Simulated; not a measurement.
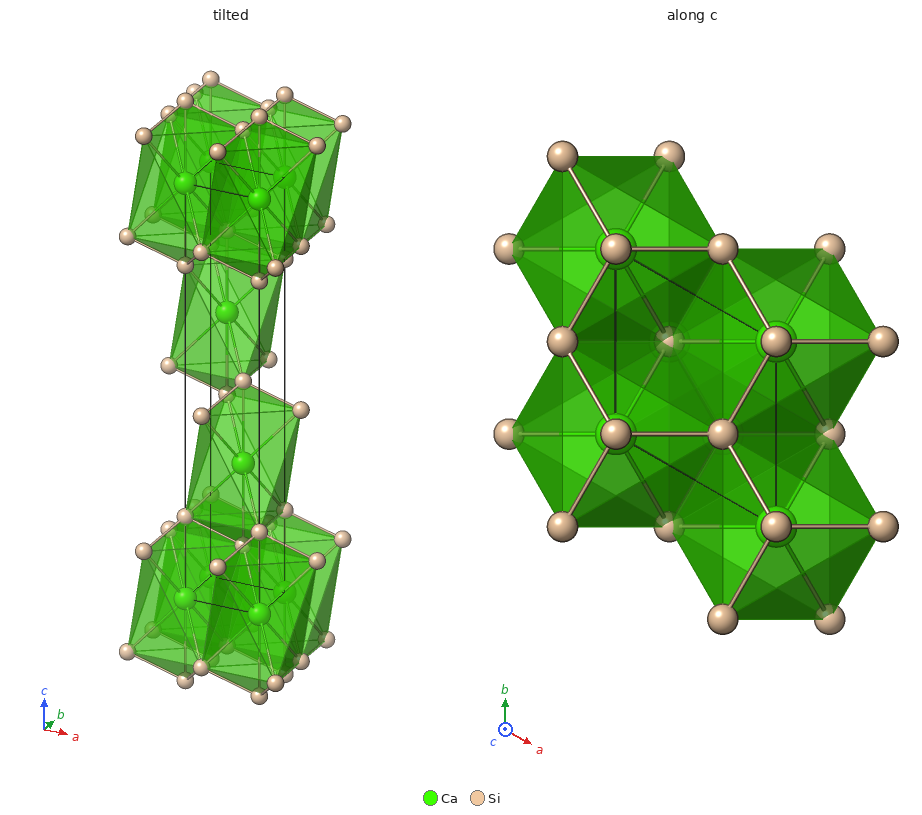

Shown here is a polyhedral view of the crystal, taken slightly off an axis and along the c axis. The conventional unit cell is outlined; an atom on or near a face, edge or corner is repeated at each equivalent position. Some atoms of the next cells are drawn as well.

CaSi2, space group R-3m (No. 166), a = 3.845 Å, b = 3.845 Å, c = 15.840 Å, α = 90.00°, β = 90.00°, γ = 120.00°. Its origin is a structure listed in the Materials Project. Earlier steps of the study may have refined or changed the cell and positions. The program was used for an electronic-structure calculation on it.

This one geometry was computed with an electronic-structure code (DFT, plane waves, PAW) at three levels of theory: r2SCAN, PBE and PBEsol.

Which level gives the highest pressure at this volume, and what does that say about its equilibrium volume?

Highest: r2SCAN (-0.5 GPa) and PBE (0.0 GPa), which points to the largest equilibrium volume. Lowest, with the smallest volume: PBEsol (-1.8 GPa). Levels within 0.5 GPa of each other can't be told apart.

How does the band gap change with the level of theory?

All levels give a metal.

Collect the results in a table.

| level | cutoff (eV) | k-mesh of the run's cell | gap (eV) | pressure (GPa) |
| --- | --- | --- | --- | --- |
| r2SCAN | 500 | 12×12×12 | metal | -0.5 |
| PBE | 420 | 12×12×12 | metal | 0.0 |
| PBEsol | 420 | 12×12×12 | metal | -1.8 |

Gaps are taken on the k-mesh, the band path or extra points of each run.

Wall-clock times with 3 atoms in the input: PBEsol single point, 55 s on one thread of Arm Neoverse V2; PBE single point, 66 s on one thread of Arm Neoverse V1; r2SCAN single point, 87 s on one thread of Arm Neoverse V2. Launch command: `dft run input.yaml --threads 1 --pin off --max-ram 2560MiB --backend cpu --events-out ev --progress --plain --runs-dir out`. This isn't a like-for-like benchmark. The hosts were shared, and the program was a development build.
